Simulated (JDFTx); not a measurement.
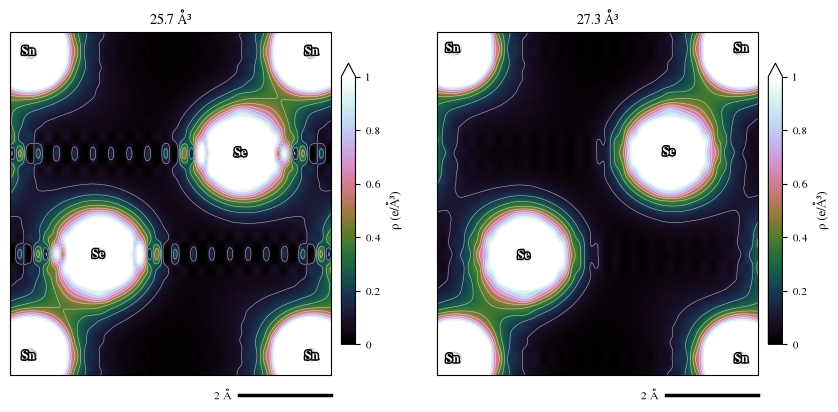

SnSe2. The valence electron density of cells scaled evenly to different volumes (given per atom above each panel), on the (110) plane of each (indices in the axes of the cell below), at one length scale and on one colour scale.

Theory: JDFTx, Kohn-Sham DFT of a periodic cell, PBEsol, PseudoDojo-SR-PBEsol-0.4.1-standard.

The largest cell:

```xyz
3
Lattice="3.8857 0.0000 0.0000 -1.9429 3.3652 0.0000 0.0000 0.0000 6.2563" Properties=species:S:1:pos:R:3 pbc="T T T"
Sn    0.0000    0.0000    0.0000
Se    1.9429    1.1217    4.6985
Se    0.0000    2.2434    1.5578
```

| volume (Å³/atom) | Sn–Se contact in the plane (Å) | ρ at its midpoint (e/Å³) | pressure (GPa) | gap on the mesh (eV) | 
| --- | --- | --- | --- | --- |
| 25.73 | 2.679 | 0.412 | 2.7 | 0.72 | 
| 26.24 | 2.696 | ? | ? | ? | 
| 27.27 | 2.731 | 0.380 | −1.2 | 0.64 | 

Question: Estimate the missing row, and compare with the calculation.

Answer: Over the known rows ln ρ falls by 1.55 per Å of Sn–Se distance (the line through the two), which gives 0.401 e/Å³ at 2.696 Å; the calculation gives 0.401 e/Å³. For the pressure, a straight line in volume between the neighbouring rows gives 1.4 GPa; the calculation gives 1.3. For the gap on the mesh, a straight line in volume between the neighbouring rows gives 0.69 eV; the calculation gives 0.69.

Cost: 3 timed runs behind this (PBEsol equation of state; inputs of 3 atoms) took 5.3 to 6.2 min of wall time each, on one thread of AMD EPYC 7R43 (Zen 3). Launch command: `jdftx -c 1 -i SnSe2.in -o SnSe2.out`. The hosts were shared, so the times are rough.
